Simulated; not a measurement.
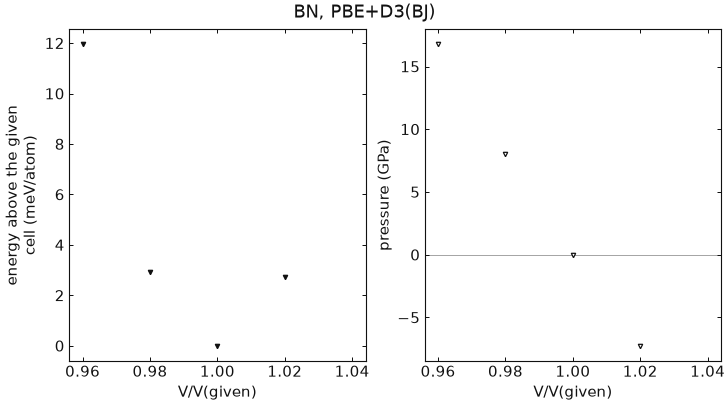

Plotted: energy above the given cell and pressure against V/V(given) for BN, space group F-43m (No. 216).

Starting cell:
```
CELL_PARAMETERS angstrom
0.00000 1.80323 1.80323
1.80323 0.00000 1.80323
1.80323 1.80323 0.00000
ATOMIC_POSITIONS crystal
B 0.00000 0.00000 0.00000
N 0.75000 0.75000 0.75000
```

Method: plane-wave density functional theory, PAW datasets, Gaussian smearing 0.05 eV: equation of state, the given zero-pressure cell scaled in volume with shape and atoms relaxed (as far as symmetry leaves them free). Level: PBE with D3(BJ), no spin polarisation. The state reached is without moments.

- exact exchange fraction: 0
- fraction rule: fixed
- exchange screening: 0 1/Å
- wave cutoff: 420 eV
- k mesh: 12×12×12

V(given) is 5.86 Å³/atom.

The point at V/V(given) 1.04 is left out of the plot. What does the calculation give there?

```json
{"V/V(given)": "1.04", "energy above the given cell (meV/atom)": "10.48", "pressure (GPa)": "-13.88"}
```

Time and hardware: 5 of the runs behind this (inputs of 2 atoms) took 0.36 to 0.37 s of wall time each (median 0.36 s), on 4 threads of Arm Neoverse V1. The hosts were shared, and the program was a development build.
